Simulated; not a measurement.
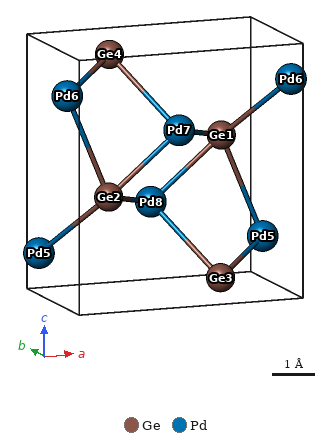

Fig. 1: The structure as given in the input (ball-and-stick view of the cell of the calculation, seen slightly off an axis; atoms are numbered from 1 in the order of the input). An atom can appear more than once, as a periodic image.

## Geometry relaxation, with input and output: GePd (part 1 of 2)

- system: GePd (Pnma, 8 atoms in the cell)
- method: DFT PBEsol, scalar-relativistic, plane waves, PAW, no spin polarisation

The structure derives from an entry of the Crystallography Open Database. Figures and captions count atoms from 1; the log counts them from 0 in places.

**Input file**
```yaml
crystal:
  lattice:
    - [5.782, 0.0, 0.0]
    - [0.0, 3.481, 0.0]
    - [0.0, 0.0, 6.259]
  atoms:
    - { symbol: Ge, position: [0.81, 0.75, 0.575] }
    - { symbol: Ge, position: [0.19, 0.25, 0.425] }
    - { symbol: Ge, position: [0.69, 0.25, 0.075] }
    - { symbol: Ge, position: [0.31, 0.75, 0.925] }
    - { symbol: Pd, position: [0.995, 0.75, 0.166] }
    - { symbol: Pd, position: [0.005, 0.25, 0.834] }
    - { symbol: Pd, position: [0.505, 0.25, 0.666] }
    - { symbol: Pd, position: [0.495, 0.75, 0.334] }
basis:
  ecutwfc: 420
kpoints:
  mp_grid: { grid: [4, 6, 4] }
hamiltonian:
  xc: pbesol
scf:
  occupations: { method: gaussian, width: 0.1 }
output:
  forces: true
  stress: true
  eigenvalues: true
relax:
  adjacent_minimum: "off"
  f_tol: 0.05
  max_steps: 80
  cell: { stress_tol: 0.5 }
```

Launched with:
```bash
dft run input.yaml --threads 2 --pin off --max-ram 5120MiB --backend cpu --events-out ev --progress --plain --runs-dir out
```

**What the program printed**
```
Engine: dft, x86_64-unknown-linux-gnu
Pseudopotentials: kind: paw
Pseudopotential: Ge, paw, valence charge 14, recommended cutoff 420 eV (normal), Ge.paw
Pseudopotential: Pd, paw, valence charge 18, recommended cutoff 420 eV (normal), Pd.paw
Functional definition: PBEsol
  exchange = pbesol_x
  correlation = pbesol_c
Crystal: 8 atoms, lattice volume = 125.976 Å³
Basis set: ecut = 420 eV, 2453 PW (Γ), exchange–correlation on 80×48×90 points (8 copies of the dense FFT grid, shifted against one another)
Bands: 77, of which v1, the nominal top of the filled ones, is band 64 counted from 1 (63 counted from 0)
Symmetry: 8 space group operations
Space group: Pnma (ITA 62), of the structure as read, at distance tolerance 5.0e-5 Å
k-points: 36 of 96
Non-local potential: Ge, projectors of the file, l = 0: 2, l = 1: 2, l = 2: 3, l = 3: 1
Non-local potential: Pd, projectors of the file, l = 0: 2, l = 1: 2, l = 2: 2, l = 3: 1
PAW form: soft (Blöchl's): semilocal exchange-correlation on the pseudo side does not see the compensation charge
PAW frozen core: Ge, regenerated for the run's functional, and the local potential with it (the file was generated under x = pbe(κ = 0.804, μ = 0.2195149727645171), c = pbe(β = 0.06672455060314922))
PAW frozen core: Pd, regenerated for the run's functional, and the local potential with it (the file was generated under x = pbe(κ = 0.804, μ = 0.2195149727645171), c = pbe(β = 0.06672455060314922))
PAW one-centre angular grid: Ge, 590 points (default); XC on 64 Gauss nodes
PAW one-centre angular grid: Pd, 590 points (default); XC on 64 Gauss nodes
Initial density: superposition of atomic densities (neutral atoms: chi_scale 0, normalization atom), corrected by the library's trained network
Initial wavefunctions: pseudopotential atomic-orbital guess
Functional: x = pbesol(κ = 0.804, μ = 0.12345679012345678), c = pbesol(β = 0.046)
SCF iter   1: F=—  HF=-44644.050310 eV  |F-HF|=—  |Δ(HF+E_count)|=         —  Δρ=8.04e-3  dr2=7.89e-2  ethr=1.77e-3  ⟨swp⟩=5.7  Hψ=9872  notcnv=0  defer=7
preconditioner: auto → Kerker (q_TF=auto, 2.736 Å⁻¹)  [metal: Δε(μ)=0.082 eV  Ē_g=17.315 eV  σ=0.100 eV  W_gap=0.42  n_scr=42 (ndim 8)  ℏωp=32.4 eV  f_vac=0.000  D(μ)=0.69/eV (n_scr^D=0)]
SCF iter   2: F=—  HF=-44644.035466 eV  |F-HF|=—  |Δ(HF+E_count)|=   1.48e-2  Δρ=3.17e-3  dr2=1.26e-2  ethr=6.17e-5  ⟨swp⟩=2.3  Hψ=5099  notcnv=0  defer=12
SCF iter   3: F=—  HF=-44644.033270 eV  |F-HF|=—  |Δ(HF+E_count)|=   2.20e-3  Δρ=7.94e-4  dr2=6.10e-4  ethr=9.85e-6  ⟨swp⟩=2.0  Hψ=3261  notcnv=0  defer=12
SCF iter   4: F=—  HF=-44644.033153 eV  |F-HF|=—  |Δ(HF+E_count)|=   1.17e-4  Δρ=2.98e-4  dr2=1.15e-4  ethr=4.77e-7  ⟨swp⟩=2.1  Hψ=3474  notcnv=0  defer=12
SCF iter   5: F=—  HF=-44644.033134 eV  |F-HF|=—  |Δ(HF+E_count)|=   1.93e-5  Δρ=9.64e-5  dr2=1.32e-5  ethr=8.96e-8  ⟨swp⟩=2.4  Hψ=4466  notcnv=0  defer=12
SCF iter   6: F=—  HF=-44644.033171 eV  |F-HF|=—  |Δ(HF+E_count)|=   3.75e-5  Δρ=2.27e-5  dr2=6.22e-7  ethr=1.04e-8  ⟨swp⟩=2.0  Hψ=3223  notcnv=0  defer=12
SCF iter   7: F=-44644.033172 eV  HF=-44644.033172 eV  |F-HF|=4.15e-10  |Δ(HF+E_count)|=   4.04e-8  Δρ=4.86e-6  dr2=2.88e-8  ethr=7.81e-11  ⟨swp⟩=8.4  Hψ=10438  notcnv=0
SCF 1 converged in 7 iterations: F = -44644.033172 eV  dr2 = 2.88e-8
  greatest PAW one-centre occupation: 0.999 electrons in one spin orbital (limit 2), on the Pd atom at site 7 (counted from 0), in its partial waves of l = 0
relax step   1: F+E_penalty+E_count = -44644.03317151 eV  Δ(F+E_penalty+E_count) = +0.000e0 eV  max|allowed force component| = 2.300e0 eV/Å  Δτ_max = 0.0000 Å  P = +3.569 GPa  Ω = 125.976 Å³  (7 SCF iters, dr2 threshold 1.00e-7 eV, accepted)
Crystal: 8 atoms, lattice volume = 125.523 Å³
Basis set: ecut = 420 eV, 2437 PW (Γ), exchange–correlation on 80×48×90 points (8 copies of the dense FFT grid, shifted against one another)
Initial density: handed on by an earlier stage of this run
Initial wavefunctions: those handed on with the density
iter 1 solved again at ethr=3.19e-4 eV; its pass at ethr=3.10e-3 eV (dr2=4.08e-1 eV) is discarded
SCF iter   1: F=—  HF=-44644.802201 eV  |F-HF|=—  |Δ(HF+E_count)|=         —  Δρ=2.41e-2  dr2=4.08e-1  ethr=3.19e-4  ⟨swp⟩=1.8  Hψ=11796  notcnv=0
preconditioner: auto → Resta (q_TF=auto, 2.737 Å⁻¹)  ε∞=4.5  [insulator: Δε(μ)=0.177 eV  Ē_g=17.413 eV  σ=0.100 eV  W_gap=0.78  n_scr=42 (ndim 8)  ℏωp=32.5 eV  f_vac=0.000  D(μ)=0.75/eV (n_scr^D=2)  ε∞_Penn≈4.5]
SCF iter   2: F=—  HF=-44644.707085 eV  |F-HF|=—  |Δ(HF+E_count)|=   9.51e-2  Δρ=1.25e-2  dr2=8.83e-2  ethr=3.19e-4  ⟨swp⟩=2.0  Hψ=3733  notcnv=0
SCF iter   3: F=—  HF=-44644.684617 eV  |F-HF|=—  |Δ(HF+E_count)|=   2.25e-2  Δρ=1.65e-3  dr2=1.92e-3  ethr=6.90e-5  ⟨swp⟩=2.0  Hψ=3670  notcnv=0
SCF iter   4: F=—  HF=-44644.684520 eV  |F-HF|=—  |Δ(HF+E_count)|=   9.71e-5  Δρ=3.44e-4  dr2=1.07e-4  ethr=1.50e-6  ⟨swp⟩=2.1  Hψ=3818  notcnv=0
SCF iter   5: F=—  HF=-44644.684530 eV  |F-HF|=—  |Δ(HF+E_count)|=   9.78e-6  Δρ=9.12e-5  dr2=8.48e-6  ethr=8.38e-8  ⟨swp⟩=2.0  Hψ=4878  notcnv=0
SCF iter   6: F=-44644.684529 eV  HF=-44644.684530 eV  |F-HF|=6.16e-7  |Δ(HF+E_count)|=   7.14e-8  Δρ=1.96e-5  dr2=4.42e-7  ethr=6.25e-10  ⟨swp⟩=6.2  Hψ=10876  notcnv=0
SCF 2 converged in 6 iterations: F = -44644.684529 eV  dr2 = 4.42e-7
relax step   2: F+E_penalty+E_count = -44644.68452941 eV  Δ(F+E_penalty+E_count) = -6.514e-1 eV  max|allowed force component| = 2.833e-1 eV/Å  Δτ_max = 0.1490 Å  P = +1.515 GPa  Ω = 125.523 Å³  energy of the carried Pulay correction = +1.390e-4 eV  (6 SCF iters, dr2 threshold 8.00e-7 eV, accepted)
Crystal: 8 atoms, lattice volume = 126.800 Å³
Basis set: ecut = 420 eV, 2469 PW (Γ), exchange–correlation on 80×48×90 points (8 copies of the dense FFT grid, shifted against one another)
iter 1 solved again at ethr=7.67e-6 eV; its pass at ethr=3.10e-3 eV (dr2=9.81e-3 eV) is discarded
SCF iter   1: F=—  HF=-44644.735199 eV  |F-HF|=—  |Δ(HF+E_count)|=         —  Δρ=2.92e-3  dr2=1.00e-2  ethr=7.67e-6  ⟨swp⟩=1.9  Hψ=14136  notcnv=0
preconditioner: auto → Resta (q_TF=auto, 2.733 Å⁻¹)  ε∞=4.5  [insulator: Δε(μ)=0.267 eV  Ē_g=17.341 eV  σ=0.100 eV  W_gap=0.94  n_scr=42 (ndim 8)  ℏωp=32.3 eV  f_vac=0.000  D(μ)=0.40/eV (n_scr^D=0)  ε∞_Penn≈4.5]
SCF iter   2: F=—  HF=-44644.733495 eV  |F-HF|=—  |Δ(HF+E_count)|=   1.70e-3  Δρ=1.45e-3  dr2=2.30e-3  ethr=7.67e-6  ⟨swp⟩=1.0  Hψ=2772  notcnv=0
SCF iter   3: F=—  HF=-44644.733023 eV  |F-HF|=—  |Δ(HF+E_count)|=   4.72e-4  Δρ=2.46e-4  dr2=9.99e-5  ethr=1.80e-6  ⟨swp⟩=2.6  Hψ=4196  notcnv=0
SCF iter   4: F=—  HF=-44644.733020 eV  |F-HF|=—  |Δ(HF+E_count)|=   2.15e-6  Δρ=5.80e-5  dr2=2.80e-6  ethr=7.80e-8  ⟨swp⟩=2.0  Hψ=4473  notcnv=0
iter 5 did not close the SCF: its close was put off for the readings that it lacked (scf_convergence_deferred on its scf_iter line)
SCF iter   5: F=-44644.733017 eV  HF=-44644.733018 eV  |F-HF|=5.83e-7  |Δ(HF+E_count)|=   2.32e-6  Δρ=2.36e-5  dr2=4.35e-7  ethr=2.19e-9  ⟨swp⟩=2.0  Hψ=4367  notcnv=0
SCF iter   6: F=-44644.733018 eV  HF=-44644.733018 eV  |F-HF|=1.60e-10  |Δ(HF+E_count)|=   2.31e-7  Δρ=6.83e-6  dr2=4.61e-8  ethr=3.40e-10  ⟨swp⟩=2.1  Hψ=9725  notcnv=0
SCF 3 converged in 6 iterations: F = -44644.733018 eV  dr2 = 4.61e-8
relax step   3: F+E_penalty+E_count = -44644.73301780 eV  Δ(F+E_penalty+E_count) = -4.849e-2 eV  max|allowed force component| = 1.023e-1 eV/Å  Δτ_max = 0.0196 Å  P = -0.377 GPa  Ω = 126.800 Å³  energy of the carried Pulay correction = -2.521e-4 eV  (6 SCF iters, dr2 threshold 8.00e-7 eV, accepted)
Crystal: 8 atoms, lattice volume = 126.199 Å³
Basis set: ecut = 420 eV, 2473 PW (Γ), exchange–correlation on 80×48×90 points (8 copies of the dense FFT grid, shifted against one another)
iter 1 solved again at ethr=2.77e-6 eV; its pass at ethr=3.10e-3 eV (dr2=3.55e-3 eV) is discarded
SCF iter   1: F=—  HF=-44644.739856 eV  |F-HF|=—  |Δ(HF+E_count)|=         —  Δρ=1.67e-3  dr2=3.36e-3  ethr=2.77e-6  ⟨swp⟩=1.9  Hψ=12664  notcnv=0
preconditioner: auto → Resta (q_TF=auto, 2.735 Å⁻¹)  ε∞=4.5  [insulator: Δε(μ)=0.270 eV  Ē_g=17.370 eV  σ=0.100 eV  W_gap=0.94  n_scr=42 (ndim 8)  ℏωp=32.4 eV  f_vac=0.000  D(μ)=0.36/eV (n_scr^D=0)  ε∞_Penn≈4.5]
SCF iter   2: F=—  HF=-44644.739244 eV  |F-HF|=—  |Δ(HF+E_count)|=   6.12e-4  Δρ=8.20e-4  dr2=7.29e-4  ethr=2.63e-6  ⟨swp⟩=1.0  Hψ=2774  notcnv=0
SCF iter   3: F=—  HF=-44644.739139 eV  |F-HF|=—  |Δ(HF+E_count)|=   1.05e-4  Δρ=1.32e-4  dr2=1.85e-5  ethr=5.69e-7  ⟨swp⟩=2.0  Hψ=3609  notcnv=0
SCF iter   4: F=—  HF=-44644.739137 eV  |F-HF|=—  |Δ(HF+E_count)|=   1.63e-6  Δρ=3.71e-5  dr2=9.52e-7  ethr=1.44e-8  ⟨swp⟩=2.0  Hψ=4491  notcnv=0
iter 5 did not close the SCF: its close was put off for the readings that it lacked (scf_convergence_deferred on its scf_iter line)
SCF iter   5: F=-44644.739136 eV  HF=-44644.739136 eV  |F-HF|=1.57e-7  |Δ(HF+E_count)|=   9.21e-7  Δρ=1.32e-5  dr2=1.50e-7  ethr=7.43e-10  ⟨swp⟩=2.0  Hψ=4457  notcnv=0
SCF iter   6: F=-44644.739136 eV  HF=-44644.739136 eV  |F-HF|=2.31e-9  |Δ(HF+E_count)|=   5.49e-8  Δρ=4.20e-6  dr2=1.50e-8  ethr=1.17e-10  ⟨swp⟩=2.0  Hψ=8016  notcnv=0
SCF 4 converged in 6 iterations: F = -44644.739136 eV  dr2 = 1.50e-8
  greatest PAW one-centre occupation: 0.999 electrons in one spin orbital (limit 2), on the Pd atom at site 5 (counted from 0), in its partial waves of l = 0
relax step   4: F+E_penalty+E_count = -44644.73913636 eV  Δ(F+E_penalty+E_count) = -6.119e-3 eV  max|allowed force component| = 1.715e-2 eV/Å  Δτ_max = 0.0149 Å  P = +0.239 GPa  Ω = 126.199 Å³  energy of the carried Pulay correction = -6.832e-5 eV  (6 SCF iters, dr2 threshold 8.00e-7 eV, accepted)
Initial wavefunctions: pseudopotential atomic-orbital guess (no wavefunctions were taken with the density)
iter 1 solved again at ethr=1.76e-8 eV; its pass at ethr=3.10e-3 eV (dr2=2.26e-5 eV) is discarded
SCF iter   1: F=—  HF=-44644.738968 eV  |F-HF|=—  |Δ(HF+E_count)|=         —  Δρ=3.51e-4  dr2=3.25e-6  ethr=1.76e-8  ⟨swp⟩=3.7  Hψ=16566  notcnv=0
preconditioner: auto → Resta (q_TF=auto, 2.735 Å⁻¹)  ε∞=4.5  [insulator: Δε(μ)=0.271 eV  Ē_g=17.368 eV  σ=0.100 eV  W_gap=0.94  n_scr=42 (ndim 8)  ℏωp=32.4 eV  f_vac=0.000  D(μ)=0.36/eV (n_scr^D=0)  ε∞_Penn≈4.5]
SCF iter   2: F=—  HF=-44644.739178 eV  |F-HF|=—  |Δ(HF+E_count)|=   2.09e-4  Δρ=1.78e-4  dr2=8.35e-7  ethr=2.54e-9  ⟨swp⟩=1.0  Hψ=2772  notcnv=0
iter 3 did not close the SCF: its close was put off for the readings that it lacked (scf_convergence_deferred on its scf_iter line)
SCF iter   3: F=-44644.739223 eV  HF=-44644.739223 eV  |F-HF|=3.43e-9  |Δ(HF+E_count)|=   4.50e-5  Δρ=1.34e-6  dr2=9.33e-10  ethr=6.52e-10  ⟨swp⟩=1.0  Hψ=2772  notcnv=0
iter 4 did not close the SCF: its close was put off for the readings that it lacked (scf_convergence_deferred on its scf_iter line)
SCF iter   4: F=-44644.739223 eV  HF=-44644.739223 eV  |F-HF|=7.28e-11  |Δ(HF+E_count)|=   1.64e-9  Δρ=4.65e-7  dr2=2.03e-10  ethr=1.00e-12  ⟨swp⟩=2.0  Hψ=4493  notcnv=0
iter 5 did not close the SCF: its close was put off for the readings that it lacked (scf_convergence_deferred on its scf_iter line)
SCF iter   5: F=-44644.739223 eV  HF=-44644.739223 eV  |F-HF|=7.28e-12  |Δ(HF+E_count)|=  1.46e-11  Δρ=1.78e-7  dr2=4.01e-11  ethr=1.00e-12  ⟨swp⟩=1.0  Hψ=2772  notcnv=0
iter 6 did not close the SCF: its close was put off for the readings that it lacked (scf_convergence_deferred on its scf_iter line)
SCF iter   6: F=-44644.739223 eV  HF=-44644.739223 eV  |F-HF|=0.00e0  |Δ(HF+E_count)|=    0.00e0  Δρ=3.81e-8  dr2=1.41e-12  ethr=1.00e-12  ⟨swp⟩=1.0  Hψ=2772  notcnv=0
SCF iter   7: F=-44644.739223 eV  HF=-44644.739223 eV  |F-HF|=7.28e-12  |Δ(HF+E_count)|=  7.28e-12  Δρ=9.19e-9  dr2=9.79e-14  ethr=1.00e-12  ⟨swp⟩=1.0  Hψ=5688  notcnv=0
SCF 5 converged in 7 iterations: F = -44644.739223 eV  dr2 = 9.79e-14
relax step   5: F+E_penalty+E_count = -44644.73922295 eV  Δ(F+E_penalty+E_count) = -8.660e-5 eV  max|allowed force component| = 1.718e-2 eV/Å  Δτ_max = 0.0000 Å  P = +0.238 GPa  Ω = 126.199 Å³  stress off target by 3.94e-1 GPa  SCF on the basis re-selected at this cell (its energy is not comparable with the rows above)  (7 SCF iters)
```

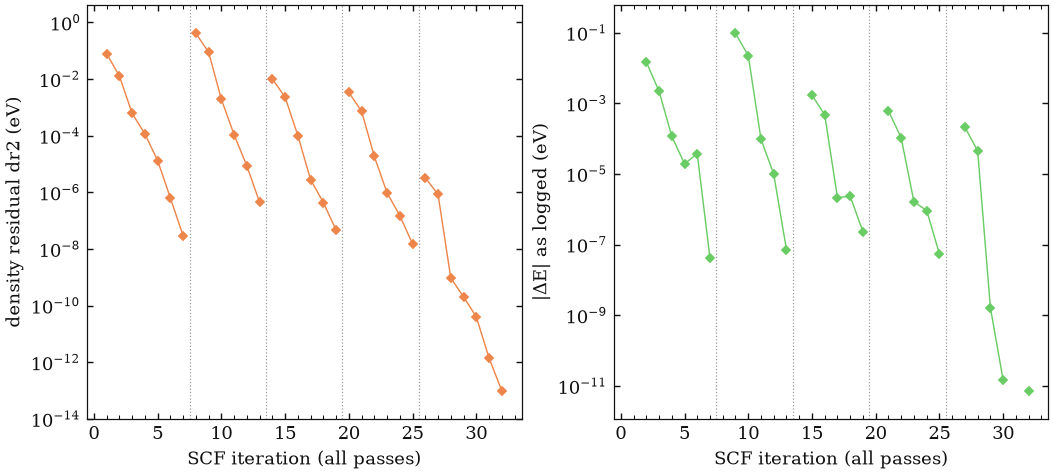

Fig. 2: Convergence of the self-consistent field: density residual dr2 and size of the energy change against the SCF iteration. The dotted lines part the SCF passes of the relaxation: geometry steps, rejected trials and re-solves on a re-selected basis. The 5 passes take 6 to 7 iterations each, 32 in all.

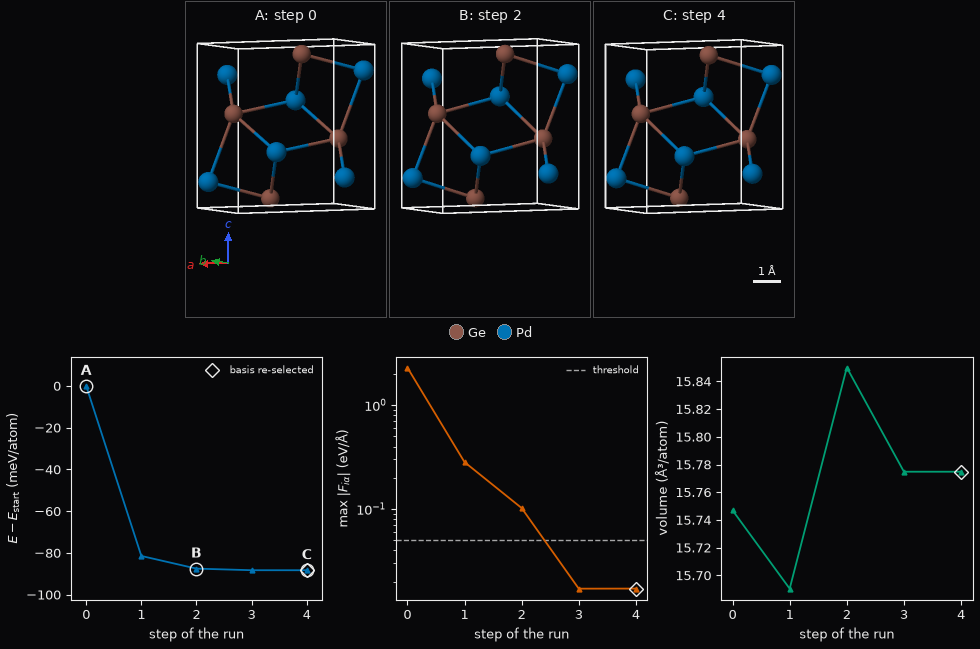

Fig. 3: Frames of the relaxation (ball-and-stick view of the cell of the calculation, seen at an oblique angle) above the curves, on which the letters mark them (the first geometry is step 0 here and step 1 in the log).

Time and hardware: a run of the PBEsol cell relaxation behind this (8 atoms in its input) took 30 s of wall time on 2 threads of virtual AMD Turin (Zen 5), with a peak memory of 0.65 GiB. The host was shared, so the time is rough. The program was a development build.
